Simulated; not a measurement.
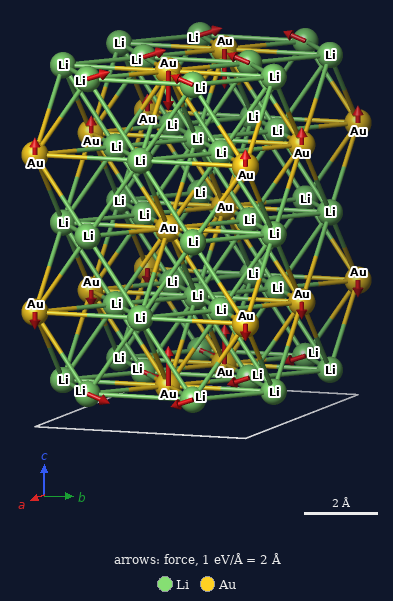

Starting geometry of a slab of composition Li3Au (cut from the Fm-3m phase) with the computed forces as red arrows. Style: ball-and-stick. Shown: the 2 × 1 repeat of the cell, outlined in the plane, without the vacuum, slightly off an axis.

The slab is the (1 1 0) face of Li3Au.

These are results of an electronic-structure code, DFT PBEsol, scalar-relativistic, plane waves, PAW, not measurements.

Input file:
```yaml
crystal:
  lattice:
    - [4.3970540026, 0.0, 0.0]
    - [0.0, 6.2183734049, 0.0]
    - [0.0, 0.0, 23.7941080051]
  atoms:
    - { symbol: Li, position: [0.0, 0.75, 0.3152040832] }
    - { symbol: Li, position: [0.0, 0.25, 0.3152040832] }
    - { symbol: Li, position: [0.5, 0.0, 0.3152040832] }
    - { symbol: Au, position: [0.5, 0.5, 0.3152040832] }
    - { symbol: Li, position: [0.5, 0.25, 0.4076020416] }
    - { symbol: Li, position: [0.5, 0.75, 0.4076020416] }
    - { symbol: Li, position: [0.0, 0.5, 0.4076020416] }
    - { symbol: Au, position: [0.0, 0.0, 0.4076020416] }
    - { symbol: Li, position: [0.0, 0.75, 0.5] }
    - { symbol: Li, position: [0.0, 0.25, 0.5] }
    - { symbol: Li, position: [0.5, 0.0, 0.5] }
    - { symbol: Au, position: [0.5, 0.5, 0.5] }
    - { symbol: Li, position: [0.5, 0.25, 0.5923979584] }
    - { symbol: Li, position: [0.5, 0.75, 0.5923979584] }
    - { symbol: Li, position: [0.0, 0.5, 0.5923979584] }
    - { symbol: Au, position: [0.0, 0.0, 0.5923979584] }
    - { symbol: Li, position: [0.0, 0.75, 0.6847959168] }
    - { symbol: Li, position: [0.0, 0.25, 0.6847959168] }
    - { symbol: Li, position: [0.5, 0.0, 0.6847959168] }
    - { symbol: Au, position: [0.5, 0.5, 0.6847959168] }
basis:
  ecutwfc: 420
kpoints:
  mp_grid: { grid: [8, 6, 1] }
hamiltonian:
  xc: pbesol
scf:
  occupations: { method: gaussian, width: 0.1 }
output:
  forces: true
  eigenvalues: true
  write_density: true
  write_potential: true
  elf: true
  volumetric_format: npy
relax:
  adjacent_minimum: "off"
  f_tol: 0.02
  max_steps: 60
efield:
  axis: 3
  dipole_correction: true
  ramp_width: 0.04
```

Launched with:
```bash
dft run input.yaml --threads 4 --pin off --max-ram 10240MiB --backend cpu --events-out ev --progress --plain --runs-dir out
```

What follows when this structure is relaxed?

It isn't relaxed: the largest force vector, on Au atoms, is 0.56 eV/Å. The final displacements follow the starting forces only in part (cosine between the two patterns 0.78). The energy falls by 0.339 eV per cell of the calculation in 4 geometry steps. The largest force component goes from 0.56 to 0.011 eV/Å. The largest moves relative to the layer's centre, 0.26 Å, are those of Au4 and Au20. Au4 goes along the normal (+c). Largest moves by element: Au 0.26 Å, Li 0.21 Å. The cell doesn't change. Among the contacts that change: Au16–Li19 3.109 → 2.852 Å, Li17–Li18 3.109 → 2.862 Å, Au4–Li7 3.109 → 2.917 Å, Au4–Li5 2.693 → 2.557 Å. The run took 4.2 min on 4 threads of Arm Neoverse V1, on a shared host, peak memory 1.9 GiB.
